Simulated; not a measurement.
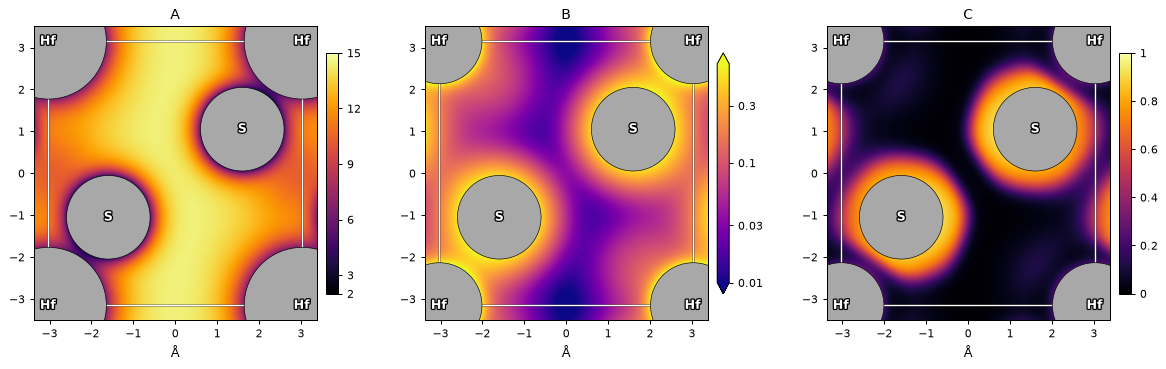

HfS₂: 3 fields on the (110) plane of the conventional cell, with unlabelled colour scales. Grey discs cover the atomic cores.

Space group P-3m1; a structure from a database of computed crystals, not necessarily the ambient phase; computed pressure about −4 GPa in this cell.

These are results of Kohn-Sham DFT of a periodic cell, LDA, built-in PAW, not measurements.

```cif
data_structure
_symmetry_space_group_name_H-M 'P 1'
_symmetry_Int_Tables_number 1
_cell_length_a 3.6397
_cell_length_b 3.6397
_cell_length_c 6.0556
_cell_angle_alpha 90.000
_cell_angle_beta 90.000
_cell_angle_gamma 120.000
_cell_volume 69.47
loop_
_atom_site_label
_atom_site_type_symbol
_atom_site_fract_x
_atom_site_fract_y
_atom_site_fract_z
_atom_site_occupancy
Hf1 Hf 0.00000 0.00000 0.00000 1
S1 S 0.33333 0.66667 0.23605 1
S2 S 0.66667 0.33333 0.76395 1
```

### Match the panels to the quantities (electron localisation function, electrostatic potential energy of an electron and valence pseudo-density).

Panel A: electrostatic potential energy of an electron (low next to the atoms, rising into the space between them). Panel B: valence pseudo-density. Panel C: electron localisation function. From the grid: Hf–S (2.54 Å): the density is about 0.46 e/Å³ at the midpoint; the ELF peaks at about 0.85 in the valence shell of S, 0.8 Å from its nucleus, and is about 0.40 at the midpoint.

Cost: the LDA single point behind this (3 atoms in its input) took 2.1 s of wall time on 2 threads of Intel Xeon Platinum 8488C (Sapphire Rapids), with a peak memory of 0.43 GiB. The command was `dft run input.yaml --threads 2 --pin off --max-ram 5120MiB --backend cpu --events-out ev --progress --plain --runs-dir out`. The host was shared, and the program was a development build.
